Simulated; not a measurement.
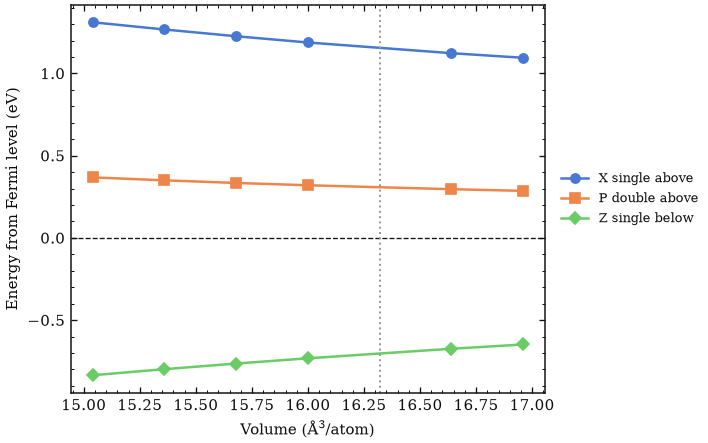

Levels at named k points against volume, from the Fermi level of each run. Each is named by its point, its degeneracy (spin aside) and its side of the Fermi level at the middle volume, where it is the nearest level on that side. One run is left out (dotted line).

System: Ti2Pd, space group I4/mmm, 3 atoms in the primitive cell. The cell is scaled at fixed shape and fractional positions; at the middle volume, a = 3.090 Å, c = 10.054 Å (tetragonal axes). PBE, all-electron LAPW, no spin polarisation, no spin-orbit coupling, 12×12×12 k mesh, Fermi-Dirac smearing of 0.05 eV.

| volume | X single above (eV) | P double above (eV) | Z single below (eV) |
| --- | --- | --- | --- |
| 15.04 Å³/atom | 1.31 | 0.37 | −0.83 |
| 15.36 Å³/atom | 1.27 | 0.35 | −0.80 |
| 15.68 Å³/atom | 1.23 | 0.33 | −0.76 |
| 16.00 Å³/atom | 1.19 | 0.32 | −0.73 |
| 16.64 Å³/atom | 1.12 | 0.30 | −0.67 |
| 16.96 Å³/atom | 1.09 | 0.29 | −0.65 |

Question: Estimate the levels at 16.32 Å³/atom.

Answer: Fits against the logarithm of the volume give +1.16 eV for X single above, +0.31 eV for P double above and −0.70 eV for Z single below. The run gives +1.15, +0.31 and −0.70 eV; the largest miss is under 0.01 eV.

Question: Does any of these levels cross the Fermi level?

Answer: No: each stays on its side over the whole range; the nearest approach is 0.29 eV.

The Fermi level is that of this mesh and smearing. The pressure runs from 13 to −5 GPa along the series.

Timing: 7 timed runs behind this (PBE single point; inputs of 3 atoms) took 13 to 15 s of wall time each (median 14 s), on 2 threads of AMD EPYC 9R45 (Zen 5). Launch command: `dft run input.yaml --threads 2 --pin off --max-ram 6144MiB --backend cpu --events-out ev --progress --plain --runs-dir out`. The hosts were shared, so the times are rough. The program was a development build.
